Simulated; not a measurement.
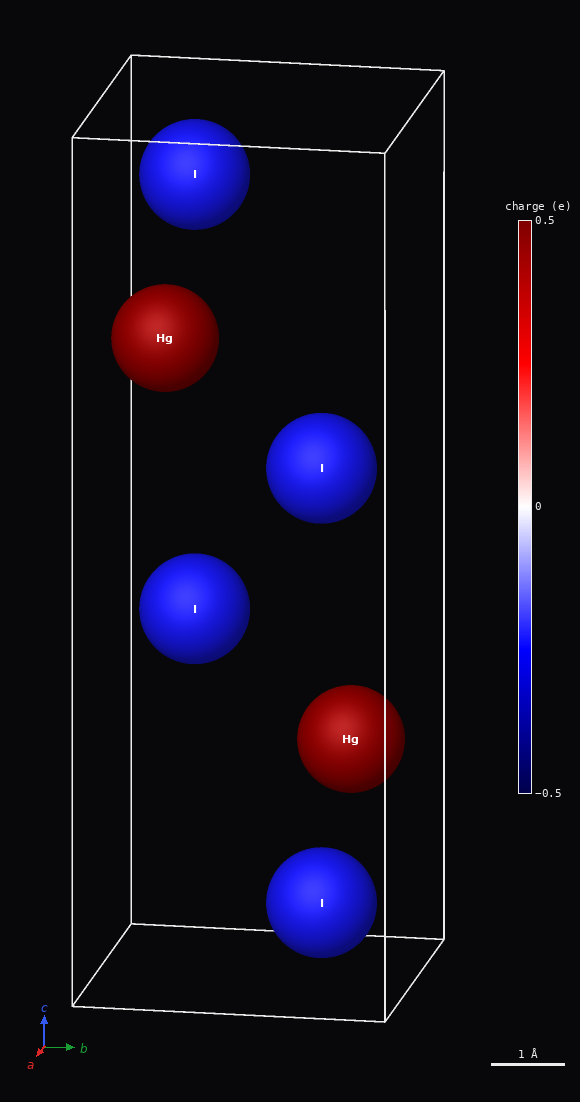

Spheres-only drawing of the structure, looking slightly off an axis. Atoms at the boundary of the simulation cell (the box) are drawn once for each face, edge or corner they touch. The atoms of this HgI2 cell are coloured by their Bader charge.

Computational set-up: DFT, PAW plane waves, r2SCAN, wavefunction cutoff 500 eV, a 6×6×2 k-point grid, Gaussian smearing of 0.12 eV, no spin polarisation.

Which atoms are positive and which negative?

Most positive: Hg; most negative: I. Charges: about Hg +0.4 e; I -0.2 e.

The model is a structure as deposited in the Crystallography Open Database, scaled to 103.0 % of the listed volume; its atoms and cell weren't optimised. An electronic-structure calculation with the program was run on it.

Timing: the run behind this (6 atoms in its input) needed 1.7 min (wall time) on one thread (processor not recorded). The program was a development build.
